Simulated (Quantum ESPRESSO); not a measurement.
## CdO: band-structure run (part 1 of 2)

The run: band-structure run of CdO (Fm-3m, 2 atoms in the cell). Method and program: Kohn-Sham DFT of a periodic cell, BLYP, SSSP 1.3 efficiency PBE, no spin polarisation (Quantum ESPRESSO 7.5).

The structure derives from an entry of the Crystallography Open Database.

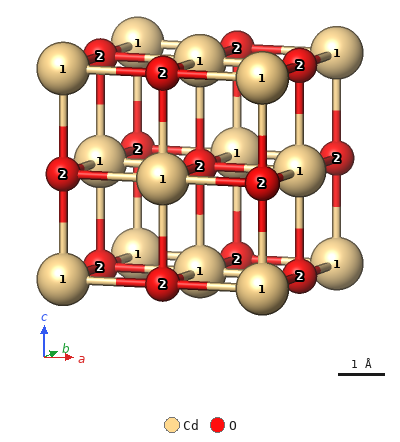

Fig. 1: The structure as given in the input (ball-and-stick view of the cell 4 times as large as that of the calculation, set on its symmetry axes, seen slightly off an axis; atoms are numbered from 1 in the order of the input). Near neighbours in the crystal (not all of them lie inside the picture): Cd has 6 O at 2.35 Å; O has 6 Cd at 2.35 Å.

Input file
```
&CONTROL
  calculation = 'scf'
  prefix = 'pwscf'
  outdir = './tmp'
  pseudo_dir = './pseudo'
  tprnfor = .true.
  tstress = .true.
  disk_io = 'low'
/
&SYSTEM
  ibrav = 0
  A = 3.32269476
  nat = 2
  ntyp = 2
  ecutwfc = 60
  ecutrho = 480
  nbnd = 15
  input_dft = 'blyp'
  occupations = 'fixed'
/
&ELECTRONS
  conv_thr = 4d-10
  electron_maxstep = 120
  mixing_beta = 0.5
/
ATOMIC_SPECIES
Cd   112.4140 Cd.pbe-dn-rrkjus_psl.0.3.1.UPF
O     15.9990 O.pbe-n-kjpaw_psl.0.1.UPF
CELL_PARAMETERS alat
   0.0000000000    0.7071067822    0.7071067822
   0.7071067822    0.0000000000    0.7071067822
   0.7071067822    0.7071067822    0.0000000000
ATOMIC_POSITIONS alat
Cd     0.0000000000    0.0000000000    0.0000000000
O      0.7071067822    0.7071067822    0.7071067822
K_POINTS automatic
10 10 10 0 0 0
```

File bands.in
```
&CONTROL
  calculation = 'bands'
  prefix = 'pwscf'
  outdir = './tmp'
  pseudo_dir = './pseudo'
  disk_io = 'low'
  verbosity = 'high'
/
&SYSTEM
  ibrav = 0
  A = 3.32269476
  nat = 2
  ntyp = 2
  ecutwfc = 60
  ecutrho = 480
  nbnd = 15
  input_dft = 'blyp'
  occupations = 'fixed'
/
&ELECTRONS
  conv_thr = 1d-08
  electron_maxstep = 120
  mixing_beta = 0.5
  diago_full_acc = .true.
/
ATOMIC_SPECIES
Cd   112.4140 Cd.pbe-dn-rrkjus_psl.0.3.1.UPF
O     15.9990 O.pbe-n-kjpaw_psl.0.1.UPF
CELL_PARAMETERS alat
   0.0000000000    0.7071067822    0.7071067822
   0.7071067822    0.0000000000    0.7071067822
   0.7071067822    0.7071067822    0.0000000000
ATOMIC_POSITIONS alat
Cd     0.0000000000    0.0000000000    0.0000000000
O      0.7071067822    0.7071067822    0.7071067822
K_POINTS crystal
60
 0.0000000000  0.0000000000  0.0000000000 1
 0.0625000000  0.0000000000  0.0625000000 1
 0.1250000000  0.0000000000  0.1250000000 1
 0.1875000000  0.0000000000  0.1875000000 1
 0.2500000000  0.0000000000  0.2500000000 1
 0.3125000000  0.0000000000  0.3125000000 1
 0.3750000000  0.0000000000  0.3750000000 1
 0.4375000000  0.0000000000  0.4375000000 1
 0.5000000000  0.0000000000  0.5000000000 1
 0.5000000000  0.0625000000  0.5625000000 1
 0.5000000000  0.1250000000  0.6250000000 1
 0.5000000000  0.1875000000  0.6875000000 1
 0.5000000000  0.2500000000  0.7500000000 1
 0.4375000000  0.3125000000  0.7500000000 1
 0.3750000000  0.3750000000  0.7500000000 1
 0.3375000000  0.3375000000  0.6750000000 1
 0.3000000000  0.3000000000  0.6000000000 1
 0.2625000000  0.2625000000  0.5250000000 1
 0.2250000000  0.2250000000  0.4500000000 1
 0.1875000000  0.1875000000  0.3750000000 1
 0.1500000000  0.1500000000  0.3000000000 1
 0.1125000000  0.1125000000  0.2250000000 1
 0.0750000000  0.0750000000  0.1500000000 1
 0.0375000000  0.0375000000  0.0750000000 1
 0.0000000000  0.0000000000  0.0000000000 1
 0.0625000000  0.0625000000  0.0625000000 1
 0.1250000000  0.1250000000  0.1250000000 1
 0.1875000000  0.1875000000  0.1875000000 1
 0.2500000000  0.2500000000  0.2500000000 1
 0.3125000000  0.3125000000  0.3125000000 1
 0.3750000000  0.3750000000  0.3750000000 1
 0.4375000000  0.4375000000  0.4375000000 1
 0.5000000000  0.5000000000  0.5000000000 1
 0.5250000000  0.4500000000  0.5250000000 1
 0.5500000000  0.4000000000  0.5500000000 1
 0.5750000000  0.3500000000  0.5750000000 1
 0.6000000000  0.3000000000  0.6000000000 1
 0.6250000000  0.2500000000  0.6250000000 1
 0.5833333333  0.2500000000  0.6666666667 1
 0.5416666667  0.2500000000  0.7083333333 1
 0.5000000000  0.2500000000  0.7500000000 1
 0.5000000000  0.2857142857  0.7142857143 1
 0.5000000000  0.3214285714  0.6785714286 1
 0.5000000000  0.3571428571  0.6428571429 1
 0.5000000000  0.3928571429  0.6071428571 1
 0.5000000000  0.4285714286  0.5714285714 1
 0.5000000000  0.4642857143  0.5357142857 1
 0.5000000000  0.5000000000  0.5000000000 1
 0.4821428571  0.4821428571  0.5357142857 1
 0.4642857143  0.4642857143  0.5714285714 1
 0.4464285714  0.4464285714  0.6071428571 1
 0.4285714286  0.4285714286  0.6428571429 1
 0.4107142857  0.4107142857  0.6785714286 1
 0.3928571429  0.3928571429  0.7142857143 1
 0.3750000000  0.3750000000  0.7500000000 1
 0.6250000000  0.2500000000  0.6250000000 1
 0.5937500000  0.1875000000  0.5937500000 1
 0.5625000000  0.1250000000  0.5625000000 1
 0.5312500000  0.0625000000  0.5312500000 1
 0.5000000000  0.0000000000  0.5000000000 1
```

Launched with:
```bash
OMP_NUM_THREADS=1 pw.x -in pw.in > pw.out
OMP_NUM_THREADS=1 pw.x -in bands.in > bands.out
```

Log
```
This program is part of the open-source Quantum ESPRESSO suite
     for quantum simulation of materials; please cite
         "P. Giannozzi et al., J. Phys.:Condens. Matter 21 395502 (2009);
         "P. Giannozzi et al., J. Phys.:Condens. Matter 29 465901 (2017);
         "P. Giannozzi et al., J. Chem. Phys. 152 154105 (2020);
          URL
     in publications or presentations arising from this work. More details at

     file Cd.pbe-dn-rrkjus_psl.0.3.1.UPF: wavefunction(s)  4D renormalized
     file O.pbe-n-kjpaw_psl.0.1.UPF: wavefunction(s)  2P renormalized

     IMPORTANT: XC functional enforced from input :
     Exchange-correlation= BLYP
                           (   1   3   1   3   0   0   0)
     Any further DFT definition will be discarded
     Please, verify this is what you really want

     Message from routine setup:
     using ibrav=0 with symmetry is DISCOURAGED, use correct ibrav instead

     G-vector sticks info
     --------------------
     sticks:   dense  smooth     PW     G-vecs:    dense   smooth      PW
     Sum        1285     649    199                30923    10969    1917

     Using Slab Decomposition

     bravais-lattice index     =            0
     lattice parameter (alat)  =       6.2790  a.u.
     unit-cell volume          =     175.0463 (a.u.)^3
     number of atoms/cell      =            2
     number of atomic types    =            2
     number of electrons       =        18.00
     number of Kohn-Sham states=           15
     kinetic-energy cutoff     =      60.0000  Ry
     charge density cutoff     =     480.0000  Ry
     scf convergence threshold =      4.0E-10
     mixing beta               =       0.5000
     number of iterations used =            8  plain     mixing
     Exchange-correlation= BLYP
                           (   1   3   1   3   0   0   0)

     celldm(1)=   6.278983  celldm(2)=   0.000000  celldm(3)=   0.000000
     celldm(4)=   0.000000  celldm(5)=   0.000000  celldm(6)=   0.000000

     crystal axes: (cart. coord. in units of alat)
               a(1) = (   0.000000   0.707107   0.707107 )
               a(2) = (   0.707107   0.000000   0.707107 )
               a(3) = (   0.707107   0.707107   0.000000 )

     reciprocal axes: (cart. coord. in units 2 pi/alat)
               b(1) = ( -0.707107  0.707107  0.707107 )
               b(2) = (  0.707107 -0.707107  0.707107 )
               b(3) = (  0.707107  0.707107 -0.707107 )

     PseudoPot. # 1 for Cd read from file:
     Cd.pbe-dn-rrkjus_psl.0.3.1.UPF
     Pseudo is Ultrasoft + core correction, Zval = 12.0
     Generated using "atomic" code by A. Dal Corso  v.5.0.99 svn rev. 10869
     Using radial grid of 1239 points,  6 beta functions with:
                l(1) =   0
                l(2) =   0
                l(3) =   1
                l(4) =   1
                l(5) =   2
                l(6) =   2
     Q(r) pseudized with 0 coefficients

     PseudoPot. # 2 for O  read from file:
     O.pbe-n-kjpaw_psl.0.1.UPF
     Pseudo is Projector augmented-wave + core cor, Zval =  6.0
     Generated using "atomic" code by A. Dal Corso  v.5.0.99 svn rev. 10869
     Shape of augmentation charge: BESSEL
     Using radial grid of 1095 points,  4 beta functions with:
                l(1) =   0
                l(2) =   0
                l(3) =   1
                l(4) =   1
     Q(r) pseudized with 0 coefficients

     atomic species   valence    mass     pseudopotential
     Cd               12.00   112.41400     Cd( 1.00)
     O                 6.00    15.99900     O ( 1.00)

     48 Sym. Ops., with inversion, found

   Cartesian axes

     site n.     atom                  positions (alat units)
         1        Cd     tau(   1) = (   0.0000000   0.0000000   0.0000000  )
         2        O      tau(   2) = (   0.7071068   0.7071068   0.7071068  )

     number of k points=    47
                       cart. coord. in units 2pi/alat
        k(    1) = (   0.0000000   0.0000000   0.0000000), wk =   0.0020000
        k(    2) = (   0.0707107   0.0707107  -0.0707107), wk =   0.0160000
        k(    3) = (   0.1414214   0.1414214  -0.1414214), wk =   0.0160000
        k(    4) = (   0.2121320   0.2121320  -0.2121320), wk =   0.0160000
        k(    5) = (   0.2828427   0.2828427  -0.2828427), wk =   0.0160000
        k(    6) = (  -0.3535534  -0.3535534   0.3535534), wk =   0.0080000
        k(    7) = (   0.1414214   0.0000000  -0.0000000), wk =   0.0120000
        k(    8) = (   0.2121320   0.0707107  -0.0707107), wk =   0.0480000
        k(    9) = (   0.2828427   0.1414214  -0.1414214), wk =   0.0480000
        k(   10) = (   0.3535534   0.2121320  -0.2121320), wk =   0.0480000
        k(   11) = (  -0.2828427  -0.4242641   0.4242641), wk =   0.0480000
        k(   12) = (  -0.2121320  -0.3535534   0.3535534), wk =   0.0480000
        k(   13) = (  -0.1414214  -0.2828427   0.2828427), wk =   0.0480000
        k(   14) = (  -0.0707107  -0.2121320   0.2121320), wk =   0.0480000
        k(   15) = (   0.0000000  -0.1414214   0.1414214), wk =   0.0240000
        k(   16) = (   0.2828427   0.0000000  -0.0000000), wk =   0.0120000
        k(   17) = (   0.3535534   0.0707107  -0.0707107), wk =   0.0480000
        k(   18) = (   0.4242641   0.1414214  -0.1414214), wk =   0.0480000
        k(   19) = (  -0.2121320  -0.4949747   0.4949747), wk =   0.0480000
        k(   20) = (  -0.1414214  -0.4242641   0.4242641), wk =   0.0480000
        k(   21) = (  -0.0707107  -0.3535534   0.3535534), wk =   0.0480000
        k(   22) = (   0.0000000  -0.2828427   0.2828427), wk =   0.0240000
        k(   23) = (   0.4242641  -0.0000000   0.0000000), wk =   0.0120000
        k(   24) = (   0.4949747   0.0707107  -0.0707107), wk =   0.0480000
        k(   25) = (  -0.1414214  -0.5656854   0.5656854), wk =   0.0480000
        k(   26) = (  -0.0707107  -0.4949747   0.4949747), wk =   0.0480000
        k(   27) = (  -0.0000000  -0.4242641   0.4242641), wk =   0.0240000
        k(   28) = (   0.5656854   0.0000000  -0.0000000), wk =   0.0120000
        k(   29) = (  -0.0707107  -0.6363961   0.6363961), wk =   0.0480000
        k(   30) = (  -0.0000000  -0.5656854   0.5656854), wk =   0.0240000
        k(   31) = (  -0.7071068   0.0000000   0.0000000), wk =   0.0060000
        k(   32) = (   0.2828427   0.1414214   0.0000000), wk =   0.0480000
        k(   33) = (   0.3535534   0.2121320  -0.0707107), wk =   0.0960000
        k(   34) = (  -0.2828427  -0.4242641   0.5656854), wk =   0.0960000
        k(   35) = (  -0.2121320  -0.3535534   0.4949747), wk =   0.0480000
        k(   36) = (   0.4242641   0.1414214  -0.0000000), wk =   0.0480000
        k(   37) = (  -0.2121320  -0.4949747   0.6363961), wk =   0.0960000
        k(   38) = (  -0.1414214  -0.4242641   0.5656854), wk =   0.0960000
        k(   39) = (  -0.0707107  -0.3535534   0.4949747), wk =   0.0960000
        k(   40) = (   0.0000000  -0.2828427   0.4242641), wk =   0.0480000
        k(   41) = (  -0.1414214  -0.5656854   0.7071068), wk =   0.0480000
        k(   42) = (  -0.0707107  -0.4949747   0.6363961), wk =   0.0960000
        k(   43) = (  -0.0000000  -0.4242641   0.5656854), wk =   0.0480000
        k(   44) = (  -0.7071068   0.1414214   0.0000000), wk =   0.0240000
        k(   45) = (  -0.1414214  -0.4242641   0.7071068), wk =   0.0480000
        k(   46) = (  -0.0707107  -0.3535534   0.6363961), wk =   0.0480000
        k(   47) = (  -0.7071068   0.2828427   0.0000000), wk =   0.0240000

     Dense  grid:    30923 G-vectors     FFT dimensions: (  45,  45,  45)

     Smooth grid:    10969 G-vectors     FFT dimensions: (  32,  32,  32)

     Initial potential from superposition of free atoms

     starting charge      17.9951, renormalised to      18.0000
     Starting wfcs are   13 randomized atomic wfcs +    2 random wfcs

     Self-consistent Calculation

     iteration #  1     ecut=    60.00 Ry     beta= 0.50
     Davidson diagonalization with overlap
     ethr =  1.00E-02,  avg # of iterations =  5.1

     total energy              =    -163.64072290 Ry
     estimated scf accuracy    <       0.43995011 Ry

     iteration #  2     ecut=    60.00 Ry     beta= 0.50
     Davidson diagonalization with overlap
     ethr =  2.44E-03,  avg # of iterations =  2.0

     total energy              =    -163.76482797 Ry
     estimated scf accuracy    <       0.22331710 Ry

     iteration #  3     ecut=    60.00 Ry     beta= 0.50
     Davidson diagonalization with overlap
     ethr =  1.24E-03,  avg # of iterations =  1.7

     total energy              =    -163.80817881 Ry
     estimated scf accuracy    <       0.00446732 Ry

     iteration #  4     ecut=    60.00 Ry     beta= 0.50
     Davidson diagonalization with overlap
     ethr =  2.48E-05,  avg # of iterations =  5.1

     total energy              =    -163.80918823 Ry
     estimated scf accuracy    <       0.00085249 Ry

     iteration #  5     ecut=    60.00 Ry     beta= 0.50
     Davidson diagonalization with overlap
     ethr =  4.74E-06,  avg # of iterations =  2.4

     total energy              =    -163.80925843 Ry
     estimated scf accuracy    <       0.00000800 Ry

     iteration #  6     ecut=    60.00 Ry     beta= 0.50
     Davidson diagonalization with overlap
     ethr =  4.44E-08,  avg # of iterations =  4.0

     total energy              =    -163.80926399 Ry
     estimated scf accuracy    <       0.00000134 Ry

     iteration #  7     ecut=    60.00 Ry     beta= 0.50
     Davidson diagonalization with overlap
     ethr =  7.43E-09,  avg # of iterations =  2.1

     total energy              =    -163.80926412 Ry
     estimated scf accuracy    <       0.00000064 Ry

     iteration #  8     ecut=    60.00 Ry     beta= 0.50
     Davidson diagonalization with overlap
     ethr =  3.57E-09,  avg # of iterations =  1.9

     total energy              =    -163.80926417 Ry
     estimated scf accuracy    <          4.8E-09 Ry

     iteration #  9     ecut=    60.00 Ry     beta= 0.50
     Davidson diagonalization with overlap
     ethr =  2.69E-11,  avg # of iterations =  4.2

     total energy              =    -163.80926418 Ry
     estimated scf accuracy    <          6.6E-09 Ry

     iteration # 10     ecut=    60.00 Ry     beta= 0.50
     Davidson diagonalization with overlap
     ethr =  2.69E-11,  avg # of iterations =  1.9
```

The BLYP band structure behind this (2 atoms in its input) took 32 s of wall time on one thread of Arm Neoverse V1. The host was shared with other jobs, which can slow a run.
